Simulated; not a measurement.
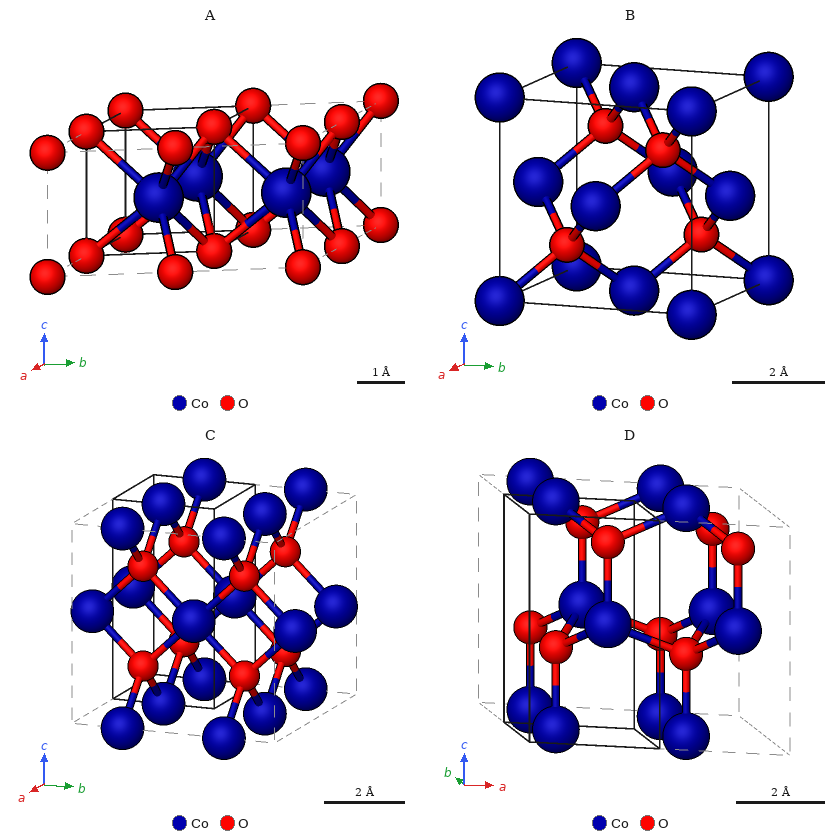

Four structures of CoO, each relaxed to rest (conventional cells in solid outline, small ones repeated, each panel with its own scale). Method: DFT PBE, scalar-relativistic, plane waves, PAW, with collinear spins.

Name the structure in each panel.

A: tungsten carbide (WC) type, P-6m2; B: zinc blende (sphalerite type), F-43m; C: 4 atoms a cell on a primitive tetragonal lattice, P4_2/mmc; D: wurtzite, P6_3mc.

Which of these is lowest in energy, and how far above it do the others lie?

C, then D (+103 meV/atom), B (+114 meV/atom) and A (+338 meV/atom), energies at zero smearing.

Collect the results in a table.

| panel | structure | E − E(lowest) (meV/atom) | volume (Å³/atom) | gap (eV) |
| --- | --- | --- | --- | --- |
| C | P4_2/mmc | 0 | 9.7 | metal |
| D | P6_3mc | 103 | 11.5 | 0.15 |
| B | F-43m | 114 | 11.4 | metal |
| A | P-6m2 | 338 | 9.4 | metal |

Some of these may be structure types tried for this composition rather than known phases, and the most stable form need not be among them. Gaps are taken on the k-mesh, the band path or extra points of each run.

Wall-clock times: PBE single point (4 atoms), 32 s; PBE cell relaxation (3 runs, 2 to 4 atoms), 2 to 4.8 min each. They ran on one thread of various Arm Neoverse and Intel Xeon processors. This isn't a like-for-like benchmark. The hosts were shared with other jobs. The program was a development build.
